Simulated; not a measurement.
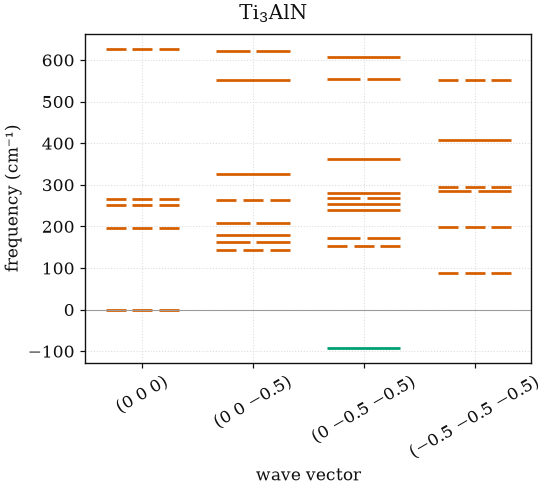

**Figure.** Phonon frequencies at several wave vectors (in fractions of the reciprocal vectors of the given cell) for Ti₃AlN, space group Pm-3m (No. 221). Imaginary frequencies are drawn as negative.

Imaginary modes appear at (0 −0.5 −0.5), the softest at 91.4i cm⁻¹, so the structure is dynamically unstable. The highest mode among the wave vectors computed lies at 627.1 cm⁻¹, at (0 0 0).

Method: harmonic phonon frequencies at the irreducible points of a q mesh with atoms at rest in the given cell, q in fractions of the reciprocal cell vectors, no long-range term at q = 0, imaginary frequencies are negative, the first points where there are many; plane waves with PAW datasets. Level: PBE, no spin polarisation.

```csv
setting,value
wave cutoff,420 eV
k mesh,10×10×10
occupations,Fermi–Dirac
smearing width,0.15 eV
pressure,0 GPa
phonon method,linear response
q mesh,2×2×2
```

Structure:
```xyz
5
Lattice="4.1309 0.0000 0.0000 0.0000 4.1309 0.0000 0.0000 0.0000 4.1309" Properties=species:S:1:pos:R:3 pbc="T T T"
Ti    2.0654    0.0000    2.0654
Ti    2.0654    2.0654    0.0000
Ti    0.0000    2.0654    2.0654
Al    0.0000    0.0000    0.0000
N     2.0654    2.0654    2.0654
```

Keep in mind: metal sensitive to the k mesh; vibrations at or below zero.

Input file:
```
crystal:
  lattice:
    - [4.1308893501, 0.0, 0.0]
    - [0.0, 4.1308893501, 0.0]
    - [0.0, 0.0, 4.1308893501]
  atoms:
    - { symbol: Ti, position: [0.5, 0.0, 0.5] }
    - { symbol: Ti, position: [0.5, 0.5, 0.0] }
    - { symbol: Ti, position: [0.0, 0.5, 0.5] }
    - { symbol: Al, position: [0.0, 0.0, 0.0] }
    - { symbol: "N", position: [0.5, 0.5, 0.5] }
basis:
  ecutwfc: 420
kpoints:
  mp_grid: { grid: [10, 10, 10] }
hamiltonian:
  xc: pbe
scf:
  occupations: { method: fermi_dirac, width: 0.15 }
output:
  eigenvalues: true
phonons:
  method: dfpt
  eigenvectors: true
  qmesh: [2, 2, 2]
  temperatures: { t_max: 1000, t_step: 100 }
  qpath:
    path:
      - [[0.0, 0.0, 0.0], [0.0, 0.5, 0.0], [0.5, 0.5, 0.0], [0.0, 0.0, 0.0], [0.5, 0.5, 0.5], [0.0, 0.5, 0.0]]
      - [[0.5, 0.5, 0.5], [0.5, 0.5, 0.0]]
    npoints: 8
```

Command:
```bash
dft run input.yaml --threads 1 --pin off --max-ram 2560MiB --backend cpu --events-out ev --progress --plain --runs-dir out
```

Timing: the PBE phonon run behind this took 5.1 min of wall time on one thread of AMD EPYC 9R45 (Zen 5), with a peak memory of 1.5 GiB. The host was shared, and the program was a development build.
